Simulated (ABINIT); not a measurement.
# Ta$_{2}$C: optical-spectrum calculation (part 2 of 2)

Continued. System: Ta$_{2}$C (P-3m1, 3 atoms in the cell). Method: Kohn-Sham DFT of a periodic cell, LDA, PseudoDojo NC SR LDA v0.4.1 standard, no spin polarisation (ABINIT 10.8.3); cutoff 843.55 eV, 12×12×8 k-mesh, fermi-dirac of 0.05 eV. The structure derives from an entry of the Crystallography Open Database.

Geometry of the input (Å; fractional positions):
```
3.1059  0.0000  0.0000
-1.5530  2.6898  0.0000
0.0000  0.0000  4.9464
Ta 0.6667  0.3333  0.7480
Ta 0.3333  0.6667  0.2520
C  0.0000  0.0000  0.0000
```

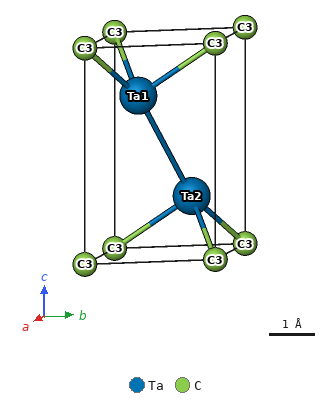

Fig. 1: The structure as given in the input (ball-and-stick view of the cell of the calculation, seen slightly off an axis; atoms are numbered from 1 in the order of the input). An atom can appear more than once, as a periodic image.

**The program's output, continued**
```
 ------------------------------------------------
 Atom  Sphere_radius  Integrated_density
    1        2.00000          9.24589461
    2        2.00000          9.24589461
    3        2.00000          4.13759886
================================================================================

 ----iterations are completed or convergence reached----

 Mean square residual over all n,k,spin=   28.004E-07; max=  10.060E-04
 reduced coordinates (array xred) for    3 atoms
       0.666666666667      0.333333333333      0.747990000000
       0.333333333333      0.666666666667      0.252010000000
       0.000000000000      0.000000000000      0.000000000000
 rms dE/dt=  1.3903E-02; max dE/dt=  2.9493E-02; dE/dt below (all hartree)
    1       0.000000000000      0.000000000000     -0.029492858992
    2       0.000000000000     -0.000000000000      0.029492858992
    3       0.000000000000      0.000000000000      0.000000000000

 cartesian coordinates (angstrom) at end:
    1      1.55294999896185     0.89659609991691     3.69985773347062
    2      0.00000000001764     1.79319219983381     1.24654226314781
    3      0.00000000000000     0.00000000000000     0.00000000000000

 cartesian forces (hartree/bohr) at end:
    1     -0.00000000000000    -0.00000000000000     0.00315521366304
    2     -0.00000000000000     0.00000000000000    -0.00315521366304
    3      0.00000000000000     0.00000000000000    -0.00000000000000
 frms,max,avg= 1.4873820E-03 3.1552137E-03   0.000E+00  0.000E+00  0.000E+00 h/b

 cartesian forces (eV/Angstrom) at end:
    1     -0.00000000000000    -0.00000000000000     0.16224760999327
    2     -0.00000000000000     0.00000000000000    -0.16224760999327
    3      0.00000000000000     0.00000000000000    -0.00000000000000
 frms,max,avg= 7.6484257E-02 1.6224761E-01   0.000E+00  0.000E+00  0.000E+00 e/A
 length scales=  1.000000000000  1.000000000000  1.000000000000 bohr
              =  0.529177210544  0.529177210544  0.529177210544 angstroms
 Fermi (or HOMO) energy (hartree) =   0.48983   Average Vxc (hartree)=  -0.49511
 Eigenvalues (hartree) for nkpt= 124  k points:
 kpt#   1, nband= 19, wtk=  0.00174, kpt=  0.0000  0.0000  0.0625 (reduced coord)
  -2.00278   -2.00035   -0.78832   -0.76346   -0.76346   -0.75945   -0.75945   -0.75680
   0.01862    0.23861    0.35735    0.35735    0.38304    0.48696    0.50626    0.50626
   0.53195    0.53195    0.57823
      occupation numbers for kpt#   1
   2.00000    2.00000    2.00000    2.00000    2.00000    2.00000    2.00000    2.00000
   2.00000    2.00000    2.00000    2.00000    2.00000    1.65328    0.00026    0.00026
   0.00000    0.00000    0.00000
 prteigrs : prtvol=0 or 1, do not print more k-points.

--- !EnergyTerms
iteration_state     : {dtset: 1, }
comment             : Components of total free energy in Hartree
kinetic             :  3.83114426971686E+01
hartree             :  1.58290294856359E+01
xc                  : -3.15404848434552E+01
Ewald energy        : -1.04297572830666E+02
psp_core            :  5.12689368631488E+00
local_psp           : -6.85811756142877E+01
non_local_psp       :  8.72088487046110E+00
internal            : -1.36430982548828E+02
'-kT*entropy'       : -1.98136859837705E-04
total_energy        : -1.36431180685688E+02
total_energy_eV     : -3.71248155363348E+03
band_energy         : -1.26945441036071E+01
...

 Cartesian components of stress tensor (hartree/bohr^3)
  sigma(1 1)=  3.47698430E-04  sigma(3 2)=  0.00000000E+00
  sigma(2 2)=  3.47698431E-04  sigma(3 1)=  0.00000000E+00
  sigma(3 3)=  3.71943574E-04  sigma(2 1)= -1.84267184E-13

-Cartesian components of stress tensor (GPa)         [Pressure= -1.0467E+01 GPa]
- sigma(1 1)=  1.02296410E+01  sigma(3 2)=  0.00000000E+00
- sigma(2 2)=  1.02296410E+01  sigma(3 1)=  0.00000000E+00
- sigma(3 3)=  1.09429577E+01  sigma(2 1)= -5.42132772E-09

================================================================================
== DATASET  2 ==================================================================

--- !DatasetInfo
iteration_state: {dtset: 2, }
dimensions: {natom: 3, nkpt: 124, mband: 25, nsppol: 1, nspinor: 1, nspden: 1, mpw: 2328, }
cutoff_energies: {ecut:  31.0, pawecutdg:  -1.0, }
electrons: {nelect:   3.00000000E+01, charge:   0.00000000E+00, occopt:   3.00000000E+00, tsmear:   1.83747000E-03, }
meta: {optdriver: 0, ionmov: 0, optcell: 0, iscf: -3, paral_kgb: 0, }
...

 mkfilename : getden/=0, take file _DEN from output of DATASET   1.

 Exchange-correlation functional for the present dataset will be:
  LDA: Perdew-Wang 92 LSD fit to Ceperley-Alder data - ixc=7
  J.P.Perdew and Y.Wang, PRB 45, 13244 (1992)

 Real(R)+Recip(G) space primitive vectors, cartesian coordinates (Bohr,Bohr^-1):
 R(1)=  5.8693004  0.0000000  0.0000000  G(1)=  0.1703781  0.0983678  0.0000000
 R(2)= -2.9346502  5.0829632  0.0000000  G(2)=  0.0000000  0.1967356  0.0000000
 R(3)=  0.0000000  0.0000000  9.3473413  G(3)=  0.0000000  0.0000000  0.1069823
 Unit cell volume ucvol=  2.7886333E+02 bohr^3
 Angles (23,13,12)=  9.00000000E+01  9.00000000E+01  1.20000000E+02 degrees

 getcut: wavevector=  0.0000  0.0000  0.0000  ngfft=  30  30  48
         ecut(hartree)=     31.000   => boxcut(ratio)=   2.04085
--------------------------------------------------------------------------------

================================================================================

--- !BeginCycle
iteration_state: {dtset: 2, }
solver: {iscf: -3, nstep: 120, nline: 4, wfoptalg: 0, }
tolerances: {tolwfr: 1.00E-12, }
...

     iter   Etot(hartree)      deltaE(h)  residm     vres2
 Non-SCF case, kpt    1 (  0.00000  0.00000  0.06250), residuals and eigenvalues=
  1.63E-13  5.31E-13  5.70E-13  2.56E-13  2.62E-13  4.48E-13  8.70E-13  1.46E-13
  3.54E-13  1.82E-13  1.41E-13  1.39E-13  3.24E-13  6.04E-13  2.35E-13  1.31E-13
  7.18E-13  5.24E-13  2.56E-13  3.87E-13  4.27E-13  6.52E-13  6.88E-11  8.35E-10
  4.16E-09
 -2.0028E+00 -2.0004E+00 -7.8832E-01 -7.6346E-01 -7.6346E-01 -7.5945E-01
 -7.5945E-01 -7.5680E-01  1.8623E-02  2.3861E-01  3.5735E-01  3.5735E-01
  3.8304E-01  4.8696E-01  5.0626E-01  5.0626E-01  5.3195E-01  5.3195E-01
  5.7823E-01  5.7823E-01  5.9751E-01  7.5945E-01  8.0201E-01  8.0201E-01
  8.8324E-01
 prteigrs : prtvol=0 or 1, do not print more k-points.

--- !ResultsGS
iteration_state: {dtset: 2, }
comment   : Summary of ground state results
lattice_vectors:
- [  5.8693004,   0.0000000,   0.0000000, ]
- [ -2.9346502,   5.0829632,   0.0000000, ]
- [  0.0000000,   0.0000000,   9.3473413, ]
lattice_lengths: [   5.86930,    5.86930,    9.34734, ]
lattice_angles: [ 90.000,  90.000, 120.000, ] # degrees, (23, 13, 12)
lattice_volume:   2.7886333E+02
convergence: {deltae:  0.000E+00, res2:  0.000E+00, residm:  1.000E-12, diffor:  0.000E+00, }
etotal    :  -1.36431181E+02
entropy   :   0.00000000E+00
fermie    :   4.89828509E-01
cartesian_stress_tensor: null
pressure_GPa: null
xred      :
- [  6.6667E-01,   3.3333E-01,   7.4799E-01, Ta]
- [  3.3333E-01,   6.6667E-01,   2.5201E-01, Ta]
- [  0.0000E+00,   0.0000E+00,   0.0000E+00,  C]
cartesian_forces: null
force_length_stats: {min: null, max: null, mean: null, }
...

 Integrated electronic density in atomic spheres:
 ------------------------------------------------
 Atom  Sphere_radius  Integrated_density
    1        2.00000          9.24589457
    2        2.00000          9.24589457
    3        2.00000          4.13759886
================================================================================

 ----iterations are completed or convergence reached----

 Mean square residual over all n,k,spin=   44.926E-14; max=  99.996E-14
 reduced coordinates (array xred) for    3 atoms
       0.666666666667      0.333333333333      0.747990000000
       0.333333333333      0.666666666667      0.252010000000
       0.000000000000      0.000000000000      0.000000000000

 cartesian coordinates (angstrom) at end:
    1      1.55294999896185     0.89659609991691     3.69985773347062
    2      0.00000000001764     1.79319219983381     1.24654226314781
    3      0.00000000000000     0.00000000000000     0.00000000000000
 length scales=  1.000000000000  1.000000000000  1.000000000000 bohr
              =  0.529177210544  0.529177210544  0.529177210544 angstroms
 Eigenvalues (hartree) for nkpt= 124  k points:
 kpt#   1, nband= 25, wtk=  0.00174, kpt=  0.0000  0.0000  0.0625 (reduced coord)
  -2.00278   -2.00035   -0.78832   -0.76346   -0.76346   -0.75945   -0.75945   -0.75680
   0.01862    0.23861    0.35735    0.35735    0.38304    0.48696    0.50626    0.50626
   0.53195    0.53195    0.57823    0.57823    0.59751    0.75945    0.80201    0.80201
   0.88324
      occupation numbers for kpt#   1
   2.00000    2.00000    2.00000    2.00000    2.00000    2.00000    2.00000    2.00000
   2.00000    2.00000    2.00000    2.00000    2.00000    1.65328    0.00026    0.00026
   0.00000    0.00000    0.00000    0.00000    0.00000    0.00000    0.00000    0.00000
   0.00000
 prteigrs : prtvol=0 or 1, do not print more k-points.

--- !EnergyTerms
iteration_state     : {dtset: 2, }
comment             : Components of total free energy in Hartree
kinetic             :  3.83114424775506E+01
hartree             :  1.58290294856359E+01
xc                  : -3.15404848434552E+01
Ewald energy        : -1.04297572830666E+02
psp_core            :  5.12689368631488E+00
local_psp           : -6.85811756142877E+01
non_local_psp       :  8.72088494634641E+00
internal            : -1.36430982692561E+02
'-kT*entropy'       : -1.98136860159875E-04
total_energy        : -1.36431180829421E+02
...

--- !EnergyTermsDC
iteration_state     : {dtset: 2, }
comment             : '"Double-counting" decomposition of free energy'
band_energy         : -1.26945440996994E+01
Ewald energy        : -1.04297572830666E+02
psp_core            :  5.12689368631488E+00
xc_dc               : -2.45657593047836E+01
internal            : -1.36430982548834E+02
'-kT*entropy'       : -1.98136860159875E-04
total_energy_dc     : -1.36431180685694E+02
...

================================================================================
== DATASET  3 ==================================================================

--- !DatasetInfo
iteration_state: {dtset: 3, }
dimensions: {natom: 3, nkpt: 124, mband: 21, nsppol: 1, nspinor: 1, nspden: 1, mpw: 2328, }
cutoff_energies: {ecut:  31.0, pawecutdg:  -1.0, }
electrons: {nelect:   3.00000000E+01, charge:   0.00000000E+00, occopt:   3.00000000E+00, tsmear:   1.83747000E-03, }
meta: {optdriver: 8, wfk_task: 7, }
...

 mkfilename : getwfk/=0, take file _WFK from output of DATASET   2.

 Exchange-correlation functional for the present dataset will be:
  LDA: Perdew-Wang 92 LSD fit to Ceperley-Alder data - ixc=7
  J.P.Perdew and Y.Wang, PRB 45, 13244 (1992)

--------------------------------------------------------------------------------

 Computation of velocity matrix elements (DDK)

 Parameters extracted from the Abinit header:
    ecut:     31.0
    nkpt:    1152
    mband:   25
    nsppol:  1
    nspinor: 1
    useylm:  0
    inclvkb: 2
    bmin: 1, bmax: 25
    Computing diagonal and off-diagonal matrix elements
    Between band index bmin: 1, bmax: 25

== END DATASET(S) ==============================================================
================================================================================

 -outvars: echo values of variables after computation  --------
            acell      1.0000000000E+00  1.0000000000E+00  1.0000000000E+00 Bohr
           etotal1    -1.3643118069E+02
           etotal2    -1.3643118069E+02
           etotal3     0.0000000000E+00
            fcart1    -1.0704578838E-28 -1.5009279293E-28  3.1552136630E-03
                      -1.5292255483E-29  1.1477684166E-28 -3.1552136630E-03
                       1.2233804386E-28  3.5315951278E-29 -0.0000000000E+00
            fcart3     0.0000000000E+00  0.0000000000E+00  0.0000000000E+00
                       0.0000000000E+00  0.0000000000E+00  0.0000000000E+00
                       0.0000000000E+00  0.0000000000E+00  0.0000000000E+00
            rprim      5.8693003705E+00  0.0000000000E+00  0.0000000000E+00
                      -2.9346501852E+00  5.0829632232E+00  0.0000000000E+00
                       0.0000000000E+00  0.0000000000E+00  9.3473413028E+00
           strten1     3.4769843021E-04  3.4769843091E-04  3.7194357355E-04
                       0.0000000000E+00  0.0000000000E+00 -1.8426718377E-13
           strten3     0.0000000000E+00  0.0000000000E+00  0.0000000000E+00
                       0.0000000000E+00  0.0000000000E+00  0.0000000000E+00
           xangst      1.5529499990E+00  8.9659609992E-01  3.6998577335E+00
                       1.7639066839E-11  1.7931921998E+00  1.2465422631E+00
                       0.0000000000E+00  0.0000000000E+00  0.0000000000E+00
             xred      6.6666666667E-01  3.3333333333E-01  7.4799000000E-01
                       3.3333333333E-01  6.6666666667E-01  2.5201000000E-01
                       0.0000000000E+00  0.0000000000E+00  0.0000000000E+00
 Calculation completed.
```

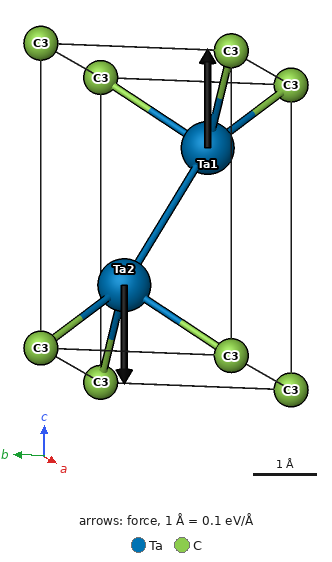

Fig. 2: Forces on the atoms as black arrows (ball-and-stick view of the cell of the calculation, seen at an oblique angle; atoms are numbered from 1 in the order of the input). The largest act on Ta1, Ta2 (0.16 eV/Å). The geometry is not a stationary point of this energy.

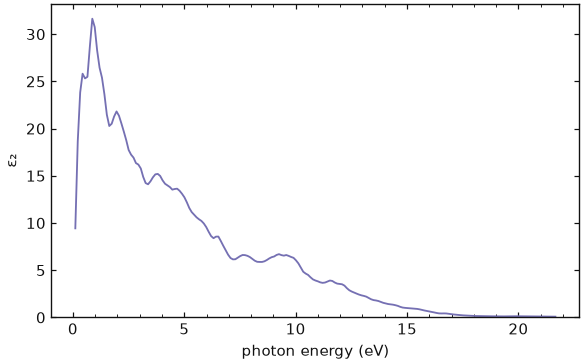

Fig. 3: Imaginary part of the dielectric function (first component that the program prints). The highest peak, 31.6, lies at 0.87 eV.

**Results in brief**

- outcome: converged
- space group (tolerance 0.01 Å): P-3m1 (164)
- electrons treated: 30
- free energy: −3712.4816 eV
- Fermi energy: 13.329 eV
- pressure: −10.47 GPa
- largest force (length of the vector): 0.162 eV/Å

Points of doubt noted for this run: cutoff too low for stress; no intraband term. Spin–orbit coupling is left out, which matters for Ta. The cell is under a tension of 10.5 GPa at this level, so it is not at its volume of zero pressure.

Hardware used: one thread of AMD EPYC (Zen 3). The host was shared with other jobs.
